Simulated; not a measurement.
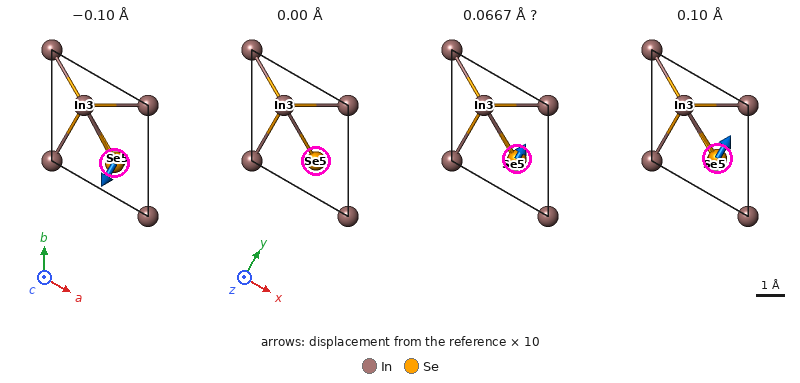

A crystal of InSe (P-6m2): a Se atom (one in each cell of 8 atoms) is moved along Cartesian [0 1 0], all else fixed. The picture is a ball-and-stick view of the cell of the calculation, seen along the c axis. The ringed atoms are those of the scanned coordinate. Blue arrows: displacements from the reference.

Method: DFT r2SCAN, scalar-relativistic, plane waves, PAW. (plane-wave cutoff 500 eV; k-point mesh 12 × 12 × 2; occupations gaussian; smearing width 0.05 eV; no spin polarisation). Energies (free energies at the smearing named) are counted from the cell as listed in its source, which wasn't relaxed.

| displacement (Å) | energy change (meV/cell) |
| --- | --- |
| −0.1000 | 28.5 |
| −0.0667 | 12.3 |
| −0.0333 | 3.0 |
| 0.0000 | 0.0 |
| 0.0167 | 0.7 |
| 0.0333 | 2.8 |
| 0.0500 | 6.3 |
| 0.0667 | ? |
| 0.0833 | 17.0 |
| 0.1000 | 24.1 |

### Fill in the missing row.

A straight line between the two neighbours gives 11.7 meV/cell. A cubic through the four nearest rows (0.0333, 0.0500, 0.0833, 0.1000) gives, with Lagrange weights, (−0.1658)(2.8) + (0.6640)(6.3) + (0.6680)(17.0) + (−0.1662)(24.1) = 11.1 meV/cell. The calculation gives 11.0 meV/cell, so the cubic is 0.1 meV/cell too high and the straight line 0.7 meV/cell too high, as the curve bends upwards here.

The whole profile:

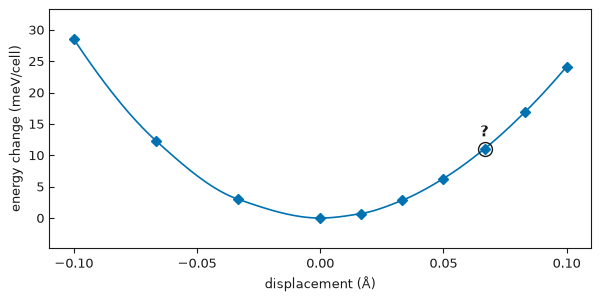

Limits of the set-up: without a dispersion correction the spacing of layers or molecules that only dispersion holds together is unreliable.

Time and hardware: 10 of the runs behind this (r2SCAN single point; inputs of 8 atoms) needed 61 s to 2 min of wall time each (median 91 s), on 2 threads of Intel Xeon Platinum 8259CL (Skylake/Cascade Lake) or virtual AMD Turin (Zen 5). Launch command: `dft run input.yaml --threads 2 --pin off --max-ram 5120MiB --backend cpu --events-out ev --progress --plain --runs-dir out`. The hosts were shared, and the program was a development build.
